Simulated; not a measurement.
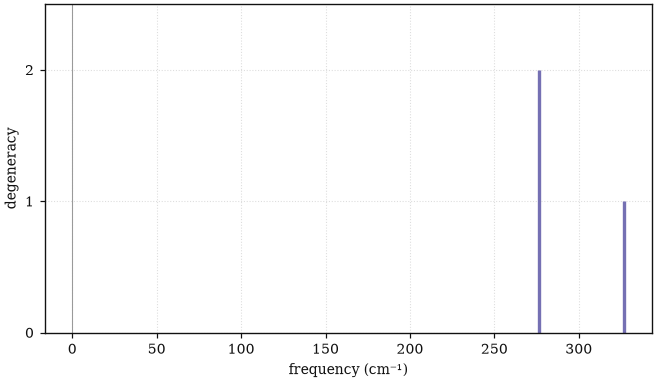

Plotted: zone-centre optical phonon frequencies (the three acoustic modes are left out) for TiAl, space group P4/mmm (No. 123).

Starting cell:
```xyz
2
Lattice="2.7873 0.0000 0.0000 0.0000 2.7873 0.0000 0.0000 0.0000 4.0195" Properties=species:S:1:pos:R:3 pbc="T T T"
Ti    0.0000    0.0000    0.0000
Al    1.3937    1.3937    2.0098
```

How it was computed, with an electronic-structure code: harmonic phonon frequencies at the zone centre with atoms at rest in the given cell, without the long-range term of polar modes, the three translations left out, imaginary frequencies are negative; plane waves with PAW datasets, Γ-centred k mesh. Level: PBE, no spin polarisation.

```
       setting            value
   wave cutoff           420 eV
        k mesh         16×16×10
   occupations      Fermi–Dirac
smearing width          0.15 eV
      pressure            5 GPa
 phonon method  linear response
```

### What do the frequencies say about stability?

No frequency is imaginary, so the structure is stable to these displacements (zone-boundary modes weren't tested here).

### Where does the highest mode lie?

The highest mode lies at 326.8 cm⁻¹.

Keep in mind: metal sensitive to the k mesh.

The PBE phonon run behind this took 67 s of wall time on one thread of AMD EPYC 7R43 (Zen 3), with a peak memory of 0.9 GiB. The command was `dft run input.yaml --threads 1 --pin off --max-ram 3072MiB --backend cpu --events-out ev --progress --plain --runs-dir out`. The host was shared with other jobs. The program was a development build.
